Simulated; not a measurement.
# Si3W5: further runs on the relaxed cell

This session takes Si3W5 and sets out to relax it again with other functionals.

Computed with an electronic-structure code (DFT PBE, scalar-relativistic, plane waves, PAW, unless a step's input says otherwise).

**1. Starting point**

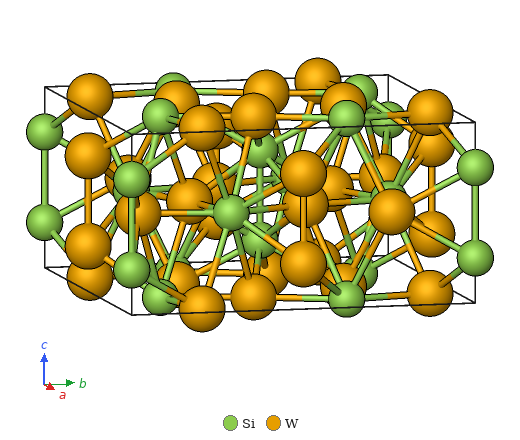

The starting structure, seen slightly off an axis (silicon green, tungsten amber). Atoms on the faces are drawn again on the opposite ones. The cell drawn here is the conventional one.

Coordinates:

```cif
data_structure
_symmetry_space_group_name_H-M 'I4/mcm'
_symmetry_Int_Tables_number 140
_cell_length_a 9.6703
_cell_length_b 9.6703
_cell_length_c 4.9767
_cell_angle_alpha 90.000
_cell_angle_beta 90.000
_cell_angle_gamma 90.000
_cell_volume 465.40
loop_
_atom_site_label
_atom_site_type_symbol
_atom_site_symmetry_multiplicity
_atom_site_Wyckoff_symbol
_atom_site_fract_x
_atom_site_fract_y
_atom_site_fract_z
_atom_site_occupancy
Si1 Si 4 a 0.00000 0.00000 0.75000 1
Si2 Si 8 h 0.83196 0.66804 0.50000 1
W1 W 16 k 0.92478 0.77608 0.00000 1
W2 W 4 b 0.00000 0.50000 0.25000 1
```

It goes back to an entry of the Materials Project, which need not be the stable form.

It is the result of an earlier relaxation at this level (volume 14.54 Å³/atom; gap on the mesh: none (metal)).

**2. Relaxing with PBEsol**

input.yaml reads:

```yaml
crystal:
  lattice:
    - [-4.8351568701, 4.8351568701, 2.4883490993]
    - [4.8351568701, -4.8351568701, 2.4883490993]
    - [4.8351568701, 4.8351568701, -2.4883490993]
  atoms:
    - { symbol: Si, position: [0.25, 0.25, 0.0] }
    - { symbol: Si, position: [0.75, 0.75, 0.0] }
    - { symbol: Si, position: [0.6680418367, 0.8319581633, 0.5] }
    - { symbol: Si, position: [0.1680418367, 0.6680418367, 0.8360836734] }
    - { symbol: Si, position: [0.8319581633, 0.3319581633, 0.1639163266] }
    - { symbol: Si, position: [0.3319581633, 0.1680418367, 0.5] }
    - { symbol: W, position: [0.2760780119, 0.4247765634, 0.7008545753] }
    - { symbol: W, position: [0.7239219881, 0.5752234366, 0.2991454247] }
    - { symbol: W, position: [0.25, 0.75, 0.5] }
    - { symbol: W, position: [0.75, 0.25, 0.5] }
    - { symbol: W, position: [0.4247765634, 0.7239219881, 0.1486985514] }
    - { symbol: W, position: [0.5752234366, 0.2760780119, 0.8513014486] }
    - { symbol: W, position: [0.2239219881, 0.9247765634, 0.1486985514] }
    - { symbol: W, position: [0.0752234366, 0.2239219881, 0.2991454247] }
    - { symbol: W, position: [0.9247765634, 0.7760780119, 0.7008545753] }
    - { symbol: W, position: [0.7760780119, 0.0752234366, 0.8513014486] }
basis:
  ecutwfc: 420
kpoints:
  mp_grid: { grid: [8, 8, 8] }
hamiltonian:
  xc: pbesol
scf:
  occupations: { method: gaussian, width: 0.1 }
output:
  forces: true
  stress: true
  eigenvalues: true
relax:
  adjacent_minimum: "off"
  f_tol: 0.005
  max_steps: 50
  cell: { stress_tol: 0.05 }
```

Command:

```
dft run input.yaml --threads 4 --pin off --max-ram 10240MiB --backend cpu --events-out ev --progress --plain --runs-dir out
```

Output:

```text
Warning: RAYON_NUM_THREADS=4 ignored (pool sized by the plan → 4); use --threads N
Engine: dft, x86_64-unknown-linux-gnu
Pseudopotentials: kind: paw
Pseudopotential: Si, paw, valence charge 4, recommended cutoff 420 eV (normal), Si.paw
Pseudopotential: W, paw, valence charge 14, recommended cutoff 420 eV (normal), W.paw
Functional definition: PBEsol
  exchange = pbesol_x
  correlation = pbesol_c
Crystal: 16 atoms, lattice volume = 232.698 Å³
Basis set: ecut = 420 eV, 4541 PW (Γ), exchange–correlation on 100×100×100 points (8 copies of the dense FFT grid, shifted against one another)
Bands: 99, of which v1, the nominal top of the filled ones, is band 82 counted from 1 (81 counted from 0)
Symmetry: 16 space group operations
Space group: I4/mcm (ITA 140), of the structure as read, at distance tolerance 6.2e-5 Å
k-points: 59 of 512
Non-local potential: Si, projectors of the file, l = 0: 2, l = 1: 2, l = 2: 2
Non-local potential: W, projectors of the file, l = 0: 3, l = 1: 2, l = 2: 2, l = 3: 1
PAW form: soft (Blöchl's): semilocal exchange-correlation on the pseudo side does not see the compensation charge
PAW frozen core: Si, regenerated for the run's functional, and the local potential with it (the file was generated under x = pbe(κ = 0.804, μ = 0.2195149727645171), c = pbe(β = 0.06672455060314922))
PAW frozen core: W, regenerated for the run's functional, and the local potential with it (the file was generated under x = pbe(κ = 0.804, μ = 0.2195149727645171), c = pbe(β = 0.06672455060314922))
PAW one-centre angular grid: Si, 110 points (default); XC on 64 Gauss nodes
PAW one-centre angular grid: W, 590 points (default); XC on 64 Gauss nodes
Initial density: superposition of atomic densities (neutral atoms: chi_scale 0, normalization atom), corrected by the library's trained network
Initial wavefunctions: pseudopotential atomic-orbital guess
Functional: x = pbesol(κ = 0.804, μ = 0.12345679012345678), c = pbesol(β = 0.046)
SCF iter   1: F=—  HF=-106298.227489 eV  |F-HF|=—  |Δ(HF+E_count)|=         —  Δρ=6.62e-3  dr2=1.66e-1  ethr=1.77e-3  ⟨swp⟩=6.3  Hψ=23450  notcnv=0
preconditioner: auto → Kerker (q_TF=auto, 2.574 Å⁻¹)  [metal: Δε(μ)=0.012 eV  Ē_g=6.031 eV  σ=0.100 eV  W_gap=0.07  n_scr=54 (ndim 8)  ℏωp=22.3 eV  f_vac=0.000  D(μ)=7.44/eV (n_scr^D=52)]
SCF iter   2: F=—  HF=-106298.205149 eV  |F-HF|=—  |Δ(HF+E_count)|=   2.23e-2  Δρ=3.66e-3  dr2=5.09e-2  ethr=1.01e-4  ⟨swp⟩=1.1  Hψ=6735  notcnv=0  defer=2
SCF iter   3: F=—  HF=-106298.196474 eV  |F-HF|=—  |Δ(HF+E_count)|=   8.68e-3  Δρ=4.53e-4  dr2=6.45e-4  ethr=3.10e-5  ⟨swp⟩=2.0  Hψ=7185  notcnv=0  defer=2
SCF iter   4: F=—  HF=-106298.196355 eV  |F-HF|=—  |Δ(HF+E_count)|=   1.19e-4  Δρ=9.55e-5  dr2=3.69e-5  ethr=3.94e-7  ⟨swp⟩=2.0  Hψ=7864  notcnv=0  defer=2
SCF iter   5: F=—  HF=-106298.196473 eV  |F-HF|=—  |Δ(HF+E_count)|=   1.18e-4  Δρ=2.21e-5  dr2=1.74e-6  ethr=2.25e-8  ⟨swp⟩=2.0  Hψ=7312  notcnv=0  defer=2
SCF iter   6: F=—  HF=-106298.196473 eV  |F-HF|=—  |Δ(HF+E_count)|=   3.27e-7  Δρ=3.60e-6  dr2=1.05e-7  ethr=6.10e-11  ⟨swp⟩=11.3  Hψ=26861  notcnv=0
SCF iter   7: F=-106298.196473 eV  HF=-106298.196473 eV  |F-HF|=8.73e-10  |Δ(HF+E_count)|=   1.71e-8  Δρ=7.29e-7  dr2=1.40e-9  ethr=6.10e-11  ⟨swp⟩=4.0  Hψ=17266  notcnv=0
SCF 1 converged in 7 iterations: F = -106298.196473 eV  dr2 = 1.40e-9
relax step   1: F+E_penalty+E_count = -106298.19647295 eV  Δ(F+E_penalty+E_count) = +0.000e0 eV  max|allowed force component| = 5.386e-2 eV/Å  Δτ_max = 0.0000 Å  P = -6.764 GPa  Ω = 232.698 Å³  (7 SCF iters, dr2 threshold 1.00e-7 eV, accepted)
[... 14 lines left out ...]
relax step   2: F+E_penalty+E_count = -106298.05072234 eV  Δ(F+E_penalty+E_count) = +1.458e-1 eV  max|allowed force component| = 4.400e-1 eV/Å  Δτ_max = 0.0227 Å  P = +10.593 GPa  Ω = 219.432 Å³  energy of the carried Pulay correction = +4.475e-3 eV  (6 SCF iters, dr2 threshold 1.60e-6 eV, rejected (line search))
[... 12 lines left out ...]
relax step   3: F+E_penalty+E_count = -106298.32194363 eV  Δ(F+E_penalty+E_count) = -1.255e-1 eV  max|allowed force component| = 3.006e-2 eV/Å  Δτ_max = 0.0033 Å  P = -0.515 GPa  Ω = 227.364 Å³  energy of the carried Pulay correction = +1.768e-3 eV  (7 SCF iters, accepted)
[... 12 lines left out ...]
relax step   4: F+E_penalty+E_count = -106298.32302063 eV  Δ(F+E_penalty+E_count) = -1.077e-3 eV  max|allowed force component| = 4.884e-3 eV/Å  Δτ_max = 0.0019 Å  P = -0.010 GPa  Ω = 226.946 Å³  energy of the carried Pulay correction = +1.909e-3 eV  (6 SCF iters, dr2 threshold 6.87e-7 eV, accepted)
[... 15 lines left out ...]
relax step   5: F+E_penalty+E_count = -106298.32116245 eV  Δ(F+E_penalty+E_count) = +1.858e-3 eV  max|allowed force component| = 4.859e-3 eV/Å  Δτ_max = 0.0000 Å  P = -0.013 GPa  Ω = 226.946 Å³  stress off target by 1.44e-2 GPa  SCF on the basis re-selected at this cell (its energy is not comparable with the rows above)  (8 SCF iters)
basis re-selected at this cell: Δ(F+E_penalty+E_count) = +1.858e-3 eV, ΔP = -0.004 GPa vs the last step (what re-selecting the basis moved, of the pressure what is left beyond the Pulay correction that the steps carried, after the strain that the cell walked since its last selection, with what the two solves' SCF thresholds leave and, on support functions, any second-order correction that the steps lacked; it is no measure of the basis error at this ecutwfc). This SCF's stress stands 1.44e-2 GPa from its target on what of the cell is left free (relax.cell.stress_tol is 5.00e-2 GPa) and its largest allowed force component is 4.86e-3 eV/Å (relax.f_tol is 5.00e-3 eV/Å): within both
SCF converged after 8 iterations
Free energy (F): -106298.321162 eV
Harris-Foulkes:  -106298.321162 eV  (|F-HF|=4.37e-11)
Internal energy: -106298.284453 eV  (E = F + TS)
E sigma→0 (E₀):  -106298.302808 eV
Entropy (-TS):   -0.036709 eV (-2.294 meV/atom)
Fermi energy:    20.082468 eV
--- Per-component energies (eV) ---
  E_band       = -875.021019
  E_kinetic    = 4796.419542
  E_local      = -7629.763903  (includes V_loc(G=0)·N_el)
  E_nonlocal   = 186.440376
  E_hartree    = 2879.140659
  E_xc         = -3000.340852
  E_vxc        = -2693.728626  (∫ρ·V_xc dr)
  E_paw        = -87358.707826  (= ΣΔE_a)
  E_vpaw       = -1292.669101  (= ΣTr[D̂ρ^β])
  E_aug_tail   = -0.000626  (compensation charges beyond the density's cutoff)
  E_ewald      = -16173.879110
  E_core_change = 2.407286  (= ΣΔE_core)
  E_smearing   = -0.036709  (= −TS)
  E_closure    = 0.000000  (closes the sum)
  Σ components = -106298.321162   (vs F -106298.321162, Δ=0.00e0)
--- Forces (eV/Å), atoms counted from 1 ---
  atom   1  Si    -0.00000000     0.00000000     0.00000000
  atom   2  Si    -0.00000000     0.00000000     0.00000000
  atom   3  Si     0.00019300    -0.00019300     0.00000000
  atom   4  Si    -0.00019300    -0.00019300     0.00000000
  atom   5  Si     0.00019300     0.00019300     0.00000000
  atom   6  Si    -0.00019300     0.00019300     0.00000000
  atom   7  W      0.00153045     0.00485859     0.00000000
  atom   8  W     -0.00153045    -0.00485859     0.00000000
  atom   9  W      0.00000000     0.00000000     0.00000000
  atom  10  W      0.00000000     0.00000000     0.00000000
  atom  11  W     -0.00485859     0.00153045    -0.00000000
  atom  12  W      0.00485859    -0.00153045    -0.00000000
  atom  13  W      0.00153045    -0.00485859     0.00000000
  atom  14  W     -0.00485859    -0.00153045    -0.00000000
  atom  15  W      0.00485859     0.00153045     0.00000000
  atom  16  W     -0.00153045     0.00485859     0.00000000
  max |Σ_I F_I| component: 5.46e-17 eV/Å
--- Stress (GPa, compression-positive) ---
       -0.014422       0.000000       0.000000
        0.000000      -0.014422      -0.000000
       -0.000000      -0.000000      -0.011534
  P = ⅓ Tr σ = -0.0135 GPa (-0.135 kbar)
--- Band table (eV; the first three rows and the last of 59) ---
  k-point 0: bands = ["-54.0685", "-54.0399", "-54.0399", "-54.0200", "-54.0167", "-54.0128", "-53.9970", "-53.9970", "-53.9843", "-53.8169", "-19.4853", "-18.6359", "-18.6359", "-18.6288", "-18.6240", "-18.6210", "-18.6210", "-18.5368", "-18.4757", "-18.4543", "-18.4543", "-18.3962", "-18.3501", "-18.3468", "-18.2910", "-18.2910", "-18.2052", "-18.1812", "-18.1812", "-18.1601", "-18.1231", "-18.1231", "-18.1126", "-18.0643", "-18.0643", "-18.0465", "-18.0362", "-18.0362", "-18.0148", "-17.2580", "7.1786", "9.4333", "10.4942", "10.7328", "10.7328", "12.6211", "12.6820", "12.6820", "12.8670", "13.1236", "14.4594", "14.5233", "14.7573", "14.7573", "14.9477", "15.0011", "15.0186", "15.0186", "15.6812", "15.6812", "15.7596", "15.7596", "15.9137", "16.0752", "16.1682", "16.4211", "16.5992", "16.5992", "17.1051", "17.1234", "17.5365", "17.5365", "17.6593", "17.8351", "17.9372", "18.5961", "18.5961", "19.3146", "19.6576", "19.6576", "20.4242", "20.4474", "20.4474", "20.6659", "21.0719", "21.2629", "21.2629", "21.3685", "21.4188", "21.9226", "22.2622", "22.5625", "22.5979", "22.5979", "22.6497", "22.7733", "22.7733", "23.1861", "23.1861"]
[... 3 lines left out ...]
--- Relaxed structure (4 steps of the walk, 3 accepted, 1 SCFs on fresh bases) ---
  F+E_penalty+E_count = -106298.32116245 eV   max|allowed force component| = 4.859e-3 eV/Å   (the final SCF, on the basis selected at the relaxed cell)
  cell:  # Å, volume = 226.9457 Å³
    - [-4.799027932218461, 4.799027932218461, 2.463515909023987]
    - [4.799027932218461, -4.799027932218461, 2.463515909023987]
    - [4.799027932218461, 4.799027932218461, -2.463515909023987]
  atoms:
    - { symbol: Si, position: [0.25, 0.25, -7.007284106889819e-22] }
    - { symbol: Si, position: [0.7499999999999999, 0.7499999999999999, -7.007284106889838e-22] }
    - { symbol: Si, position: [0.6681623622948524, 0.8318376377051474, 0.5] }
    - { symbol: Si, position: [0.1681623622948526, 0.6681623622948524, 0.836324724589705] }
    - { symbol: Si, position: [0.8318376377051475, 0.3318376377051474, 0.16367527541029483] }
    - { symbol: Si, position: [0.3318376377051474, 0.1681623622948526, 0.5] }
    - { symbol: W, position: [0.27593067287601203, 0.4247805284485495, 0.7007112013245614] }
    - { symbol: W, position: [0.724069327123988, 0.5752194715514505, 0.29928879867543845] }
    - { symbol: W, position: [0.25000000000000006, 0.7499999999999999, 0.49999999999999994] }
    - { symbol: W, position: [0.7499999999999999, 0.25000000000000006, 0.49999999999999994] }
    - { symbol: W, position: [0.4247805284485495, 0.724069327123988, 0.14884985557253752] }
    - { symbol: W, position: [0.5752194715514504, 0.275930672876012, 0.8511501444274623] }
    - { symbol: W, position: [0.22406932712398803, 0.9247805284485495, 0.1488498555725376] }
    - { symbol: W, position: [0.07521947155145046, 0.22406932712398803, 0.2992887986754385] }
    - { symbol: W, position: [0.9247805284485493, 0.7759306728760118, 0.7007112013245614] }
    - { symbol: W, position: [0.775930672876012, 0.07521947155145042, 0.8511501444274625] }
```

Run time: 3.6 min. Hardware: 4 threads of Intel Xeon at 2.50GHz (Skylake/Cascade Lake), shared host; peak memory 1.5 GiB.

Step by step:

| step | energy from step 1 (eV/cell) | largest force component (eV/Å) | pressure (GPa) | volume (Å³) |
| --- | --- | --- | --- | --- |
| 1 | 0.0000 | 0.0539 | -6.76 | 232.70 |
| 2 | 0.1458 | 0.4400 | 10.59 | 219.43 |
| 3 | -0.1255 | 0.0301 | -0.51 | 227.36 |
| 4 | -0.1265 | 0.0049 | -0.01 | 226.95 |
| 5 | -0.1247 | 0.0049 | -0.01 | 226.95 |

Step 1 is the start. Step 5 repeats the geometry before it on a plane-wave basis chosen anew for that cell, so its energy need not be comparable with the rows above. Step 2 was tried and not accepted.

Lengths and angles in the start's conventional setting:

|  | before | after | change |
| --- | --- | --- | --- |
| a (Å) | 9.670 | 9.598 | -0.7 % |
| b (Å) | 9.670 | 9.598 | -0.7 % |
| c (Å) | 4.977 | 4.927 | -1.0 % |
| volume (Å³/atom) | 14.54 | 14.18 | -2.5 % |
| shortest distance (Å) | 2.488 | 2.464 | -1.0 % |
| space group (0.01 Å) | I4/mcm | I4/mcm | same |

Forces and stress were held to the start's 16 operations: a distortion of lower symmetry was not tested.

(Continued in part 2 of 3.)
